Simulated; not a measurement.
# Two runs on NbN

System: NbN (Fm-3m, 4 atoms in the cell).
Method of run 1: DFT, r2SCAN, PAW, plane waves, scalar-relativistic, no spin polarisation.

The structure derives from an entry of the Crystallography Open Database. Text and figures count atoms from 1; the logs count them from 0 in places.

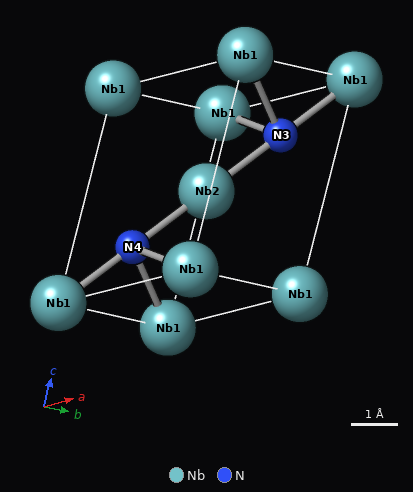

Fig. 1: The structure (ball-and-stick view of the reduced cell, seen at an oblique angle; atoms are numbered from 1 in the order of the input). An atom can appear more than once, as a periodic image.

**The input, run 1**
```yaml
crystal:
  lattice:
    - [4.41, 2.205, 2.205]
    - [2.205, 4.41, 2.205]
    - [2.205, 2.205, 4.41]
  atoms:
    - { symbol: Nb, position: [0.0, 0.0, 0.0] }
    - { symbol: Nb, position: [0.5, 0.5, 0.5] }
    - { symbol: "N", position: [0.25, 0.25, 0.25] }
    - { symbol: "N", position: [0.75, 0.75, 0.75] }
hamiltonian:
  xc: r2scan
  pseudopotentials: { kind: paw }
basis:
  ecutwfc: 500
kpoints:
  mp_grid: { grid: [7, 7, 7] }
scf:
  occupations: { method: fermi_dirac, width: 0.05 }
  lower_state_search: "off"
output:
  forces: true
  stress: true
  write_density: true
  write_potential: true
  elf: true
  volumetric_format: npy
```

Command:
```bash
dft run input.yaml --threads 2 --pin off --max-ram 5120MiB --backend cpu --events-out ev --progress --plain --runs-dir out
```

Hardware: 2 threads of Intel Xeon @ 2.50GHz (Skylake/Cascade Lake), 189 GiB of memory available, shared host.

**Output, shortened to warnings, some set-up lines, iterations and results (run 1)**
```
Basis set: ecut = 500 eV, 1081 PW (Γ), FFT grids on a1−a2, a2, −a2+a3, exchange–correlation on 96×160×96 points (64 copies of the dense FFT grid, shifted against one another)
Symmetry: 24 space group operations
k-points: 44 of 343
Initial density: superposition of atomic densities (neutral atoms: chi_scale 0, normalization atom), corrected by the library's trained network
[...]
SCF iter   1: F=-9901.265928 eV  HF=-9901.268925 eV  |F-HF|=3.00e-3  |Δ(HF+E_count)|=         —  Δρ=1.39e-2  dr2=8.82e-2  dr2_τ=2.74e-1  ethr=1.77e-3  ⟨swp⟩=5.8  Hψ=9924  …
SCF iter   2: F=-9901.311993 eV  HF=-9901.315681 eV  |F-HF|=3.69e-3  |Δ(HF+E_count)|=   4.68e-2  Δρ=6.84e-3  dr2=1.19e-2  dr2_τ=2.11e-3  ethr=2.45e-4  ⟨swp⟩=2.1  Hψ=2397  …
SCF iter   3: F=-9901.316296 eV  HF=-9901.315814 eV  |F-HF|=4.82e-4  |Δ(HF+E_count)|=   1.33e-4  Δρ=2.40e-3  dr2=8.61e-4  dr2_τ=1.02e-4  ethr=3.32e-5  ⟨swp⟩=2.1  Hψ=1838  …
SCF iter   4: F=-9901.316377 eV  HF=-9901.316347 eV  |F-HF|=2.98e-5  |Δ(HF+E_count)|=   5.33e-4  Δρ=5.18e-4  dr2=1.16e-4  dr2_τ=3.56e-6  ethr=2.39e-6  ⟨swp⟩=2.4  Hψ=1833  …
SCF iter   5: F=-9901.316404 eV  HF=-9901.316431 eV  |F-HF|=2.78e-5  |Δ(HF+E_count)|=   8.41e-5  Δρ=3.05e-4  dr2=4.33e-5  dr2_τ=5.14e-6  ethr=3.21e-7  ⟨swp⟩=2.2  Hψ=1833  …
SCF iter   6: F=-9901.316426 eV  HF=-9901.316426 eV  |F-HF|=4.05e-7  |Δ(HF+E_count)|=   5.56e-6  Δρ=7.45e-5  dr2=2.35e-6  dr2_τ=7.20e-8  ethr=1.20e-7  ⟨swp⟩=2.1  Hψ=1386  …
SCF iter   7: F=-9901.316428 eV  HF=-9901.316428 eV  |F-HF|=5.17e-8  |Δ(HF+E_count)|=   1.68e-6  Δρ=2.16e-5  dr2=2.00e-7  dr2_τ=4.40e-9  ethr=6.52e-9  ⟨swp⟩=2.6  Hψ=1797  …
SCF iter   8: F=-9901.316428 eV  HF=-9901.316428 eV  |F-HF|=3.35e-9  |Δ(HF+E_count)|=   1.74e-7  Δρ=2.59e-6  dr2=2.29e-9  dr2_τ=1.43e-10  ethr=2.78e-10  ⟨swp⟩=11.5  Hψ=6965  …
SCF 1 converged in 8 iterations: F = -9901.316428 eV  dr2 = 2.29e-9
SCF converged after 8 iterations
Free energy (F): -9901.316428 eV
Harris-Foulkes:  -9901.316428 eV  (|F-HF|=3.35e-9)
Internal energy: -9901.297294 eV  (E = F + TS)
E sigma→0 (E₀):  -9901.306861 eV
Entropy (-TS):   -0.019134 eV (-4.783 meV/atom)
Fermi energy:    20.452733 eV
--- Per-component energies (eV) ---
  E_band       = -55.017843
  E_kinetic    = 1055.917151
  E_local      = -1458.136928  (includes V_loc(G=0)·N_el)
  E_nonlocal   = 326.230525
  E_hartree    = 440.677253
  E_xc         = -461.726404
  E_vxc        = -645.589963  (∫ρ·V_xc dr)
  E_paw        = -6436.947578  (= ΣΔE_a)
  E_vpaw       = -253.574296  (= ΣTr[D̂ρ^β])
  E_aug_tail   = 0.000046  (compensation charges beyond the density's cutoff)
  E_vtau       = 38.782416  (kinetic-family band-sum trace: ∫τ·v_τ [+ j·A + Jᵃ·Aᵃ] dr)
  E_ewald      = -3366.867368
  E_core_change = -0.443991  (= ΣΔE_core)
  E_smearing   = -0.019134  (= −TS)
  E_closure    = 0.000000  (closes the sum)
  Σ components = -9901.316428   (vs F -9901.316428, Δ=0.00e0)
--- Forces (eV/Å), atoms counted from 1 ---
  atom   1  Nb     0.00000000    -0.00000000     0.00000000
  atom   2  Nb     0.00000000    -0.00000000     0.00000000
  atom   3  N      0.00000000     0.00000000     0.00000000
  atom   4  N      0.00000000     0.00000000     0.00000000
  max |Σ_I F_I| component: 1.26e-29 eV/Å
--- Stress (GPa, compression-positive) ---
        0.319504      -0.343185      -0.343185
       -0.343185       0.319504      -0.343185
       -0.343185      -0.343185       0.319504
  P = ⅓ Tr σ = 0.3195 GPa (3.195 kbar)
```

Run 2 used a changed input.

**The two runs side by side**

| quantity | run 1 | run 2 |
| --- | --- | --- |
| outcome | converged | converged |
| free energy per atom (eV) | −2475.3291 | −2475.3291 |
| energy per atom, smearing taken to zero (eV) | −2475.3267 | −2475.3267 |
| pressure (GPa) | 0.32 | 0.32 |
| largest force (eV/Å) | 0.000 | 0.000 |
| SCF iterations | 8 | 12 |
| irreducible k-points | 44 | 44 |
| plane waves at Γ | 1081 | 1081 |
| net moment of the cell (μB) | – | 0.00 |
| absolute moment of the cell (μB) | – | 0.00 |
| wall time (shared host) | 13 s | 24 s |

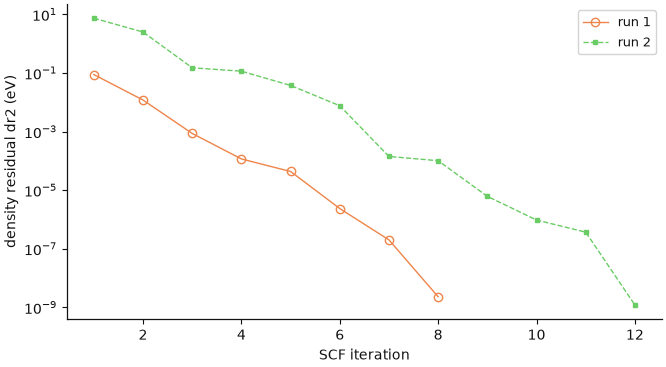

Fig. 2: Convergence of the two runs: density residual dr2 against the SCF iteration. Run 1 takes 8 iterations in all, and run 2 takes 12.

What was changed in the input?

The change (lines with − go, lines with + come):
```diff
+magnetization:
+  spin_polarized: true
```

The energy is the same within 0.01 meV per atom. With spin allowed, the absolute moment of the cell comes to 0.00 μB. No starting moments were typed, and not all magnetic orders were tried. The SCF takes 12 iterations against 8. On the same kind of shared host run 2 took about 1.8 times as long. The two runs start from different initial densities, which also moves the count.

**Output, shortened to warnings, some set-up lines, iterations and results (run 2)**
```
Basis set: ecut = 500 eV, 1081 PW (Γ), FFT grids on a1−a2, a2, −a2+a3, exchange–correlation on 96×160×96 points (64 copies of the dense FFT grid, shifted against one another)
Symmetry: 24 space group operations
k-points: 44 of 343
Initial density: superposition of atomic densities (chi_scale 0.1, normalization cell, long waves kept (reshape's long-wave potential 0.00 eV rms))
[...]
SCF iter   1: F=-9897.027368 eV  HF=-9902.883776 eV  |F-HF|=5.86e0  |Δ(HF+E_count)|=         —  Δρ=5.59e-2 (↑5.59e-2 ↓5.59e-2)  dr2=7.38e0  dr2_τ=2.37e-1  dr2_m=0.00e0  …
SCF iter   2: F=-9899.936102 eV  HF=-9901.812388 eV  |F-HF|=1.88e0  |Δ(HF+E_count)|=    1.07e0  Δρ=3.33e-2 (↑3.33e-2 ↓3.33e-2)  dr2=2.50e0  dr2_τ=2.31e-2  dr2_m=0.00e0  …
SCF iter   3: F=-9900.057752 eV  HF=-9899.390578 eV  |F-HF|=6.67e-1  |Δ(HF+E_count)|=    2.42e0  Δρ=4.45e-2 (↑4.20e-2 ↓4.45e-2)  dr2=1.50e-1  dr2_τ=9.37e-2  dr2_m=6.61e-1  …
SCF iter   4: F=-9901.181743 eV  HF=-9900.937840 eV  |F-HF|=2.44e-1  |Δ(HF+E_count)|=         —  Δρ=3.18e-2 (↑3.18e-2 ↓2.68e-2)  dr2=1.15e-1  dr2_τ=4.43e-2  dr2_m=2.73e-1  …
SCF iter   5: F=-9901.250942 eV  HF=-9901.124904 eV  |F-HF|=1.26e-1  |Δ(HF+E_count)|=   1.87e-1  Δρ=1.98e-2 (↑1.98e-2 ↓1.65e-2)  dr2=3.75e-2  dr2_τ=1.80e-3  dr2_m=1.12e-1  …
SCF iter   6: F=-9901.302103 eV  HF=-9901.299319 eV  |F-HF|=2.78e-3  |Δ(HF+E_count)|=   1.74e-1  Δρ=4.42e-3 (↑4.17e-3 ↓4.42e-3)  dr2=7.59e-3  dr2_τ=1.37e-3  dr2_m=4.92e-3  …
SCF iter   7: F=-9901.312899 eV  HF=-9901.310434 eV  |F-HF|=2.47e-3  |Δ(HF+E_count)|=   1.11e-2  Δρ=2.10e-3 (↑1.80e-3 ↓2.10e-3)  dr2=1.41e-4  dr2_τ=7.14e-5  dr2_m=1.47e-3  …
SCF iter   8: F=-9901.316381 eV  HF=-9901.316305 eV  |F-HF|=7.63e-5  |Δ(HF+E_count)|=   5.87e-3  Δρ=5.76e-4 (↑5.76e-4 ↓3.03e-4)  dr2=1.01e-4  dr2_τ=1.08e-5  dr2_m=2.75e-5  …
SCF iter   9: F=-9901.316425 eV  HF=-9901.316424 eV  |F-HF|=4.39e-7  |Δ(HF+E_count)|=         —  Δρ=6.75e-5 (↑6.75e-5 ↓6.75e-5)  dr2=6.13e-6  dr2_τ=2.98e-7  dr2_m=0.00e0  …
SCF iter  10: F=-9901.316427 eV  HF=-9901.316427 eV  |F-HF|=9.32e-8  |Δ(HF+E_count)|=   2.99e-6  Δρ=3.42e-5 (↑3.42e-5 ↓3.42e-5)  dr2=9.54e-7  dr2_τ=9.03e-8  dr2_m=0.00e0  …
SCF iter  11: F=-9901.316427 eV  HF=-9901.316428 eV  |F-HF|=2.36e-7  |Δ(HF+E_count)|=   4.26e-7  Δρ=1.37e-5 (↑1.37e-5 ↓1.37e-5)  dr2=3.68e-7  dr2_τ=1.57e-8  dr2_m=0.00e0  …
SCF iter  12: F=-9901.316428 eV  HF=-9901.316428 eV  |F-HF|=2.31e-9  |Δ(HF+E_count)|=   1.49e-8  Δρ=1.32e-6 (↑1.32e-6 ↓1.32e-6)  dr2=1.20e-9  dr2_τ=1.23e-10  dr2_m=0.00e0  …
SCF 1 converged in 12 iterations: F = -9901.316428 eV  dr2 = 1.20e-9
this state was not tested for a lower state beside it, because too few of the mixer's solves of this state at the end of the SCF gave a reading for the test (the SCF was short, the solves that were read can be of a state that the SCF has left, the mixer's history had been emptied shortly before, …
SCF converged after 12 iterations
Magnetization: 0.0000 μB (18.0000 up, 18.0000 down)
Absolute magnetization: 0.0000 μB (∫|ρ↑−ρ↓|)
Spin contamination: 0.0000 ħ² per cell (⟨S²⟩ above its minimum at these occupations)
Per-site moments (μB) at R_I (Å): [(0.0, 0.9095625), (0.0, 0.9095625), (0.0, 0.9095625), (0.0, 0.9095625)]
Free energy (F): -9901.316428 eV
Harris-Foulkes:  -9901.316428 eV  (|F-HF|=2.31e-9)
Internal energy: -9901.297295 eV  (E = F + TS)
E sigma→0 (E₀):  -9901.306861 eV
Entropy (-TS):   -0.019133 eV (-4.783 meV/atom)
Fermi energy:    20.452753 eV
--- Per-component energies (eV) ---
  E_band       = -55.016946
  E_kinetic    = 1055.916939
  E_local      = -1458.136454  (includes V_loc(G=0)·N_el)
  E_nonlocal   = 326.230366
  E_hartree    = 440.677036
  E_xc         = -461.726384
  E_vxc        = -645.589916  (∫ρ·V_xc dr)
  E_paw        = -6436.947485  (= ΣΔE_a)
  E_vpaw       = -253.574246  (= ΣTr[D̂ρ^β])
  E_aug_tail   = 0.000046  (compensation charges beyond the density's cutoff)
  E_vtau       = 38.782402  (kinetic-family band-sum trace: ∫τ·v_τ [+ j·A + Jᵃ·Aᵃ] dr)
  E_ewald      = -3366.867368
  E_core_change = -0.443991  (= ΣΔE_core)
  E_smearing   = -0.019133  (= −TS)
  E_closure    = 0.000000  (closes the sum)
  Σ components = -9901.316428   (vs F -9901.316428, Δ=0.00e0)
--- Forces (eV/Å), atoms counted from 1 ---
  atom   1  Nb     0.00000000    -0.00000000     0.00000000
  atom   2  Nb     0.00000000    -0.00000000     0.00000000
  atom   3  N      0.00000000     0.00000000     0.00000000
  atom   4  N      0.00000000     0.00000000     0.00000000
  max |Σ_I F_I| component: 1.35e-28 eV/Å
--- Stress (GPa, compression-positive) ---
        0.319413      -0.343241      -0.343241
       -0.343241       0.319413      -0.343241
       -0.343241      -0.343241       0.319413
  P = ⅓ Tr σ = 0.3194 GPa (3.194 kbar)
```

For run 2: Warnings: spin is on but no starting moments are given; no lower state was ruled out.
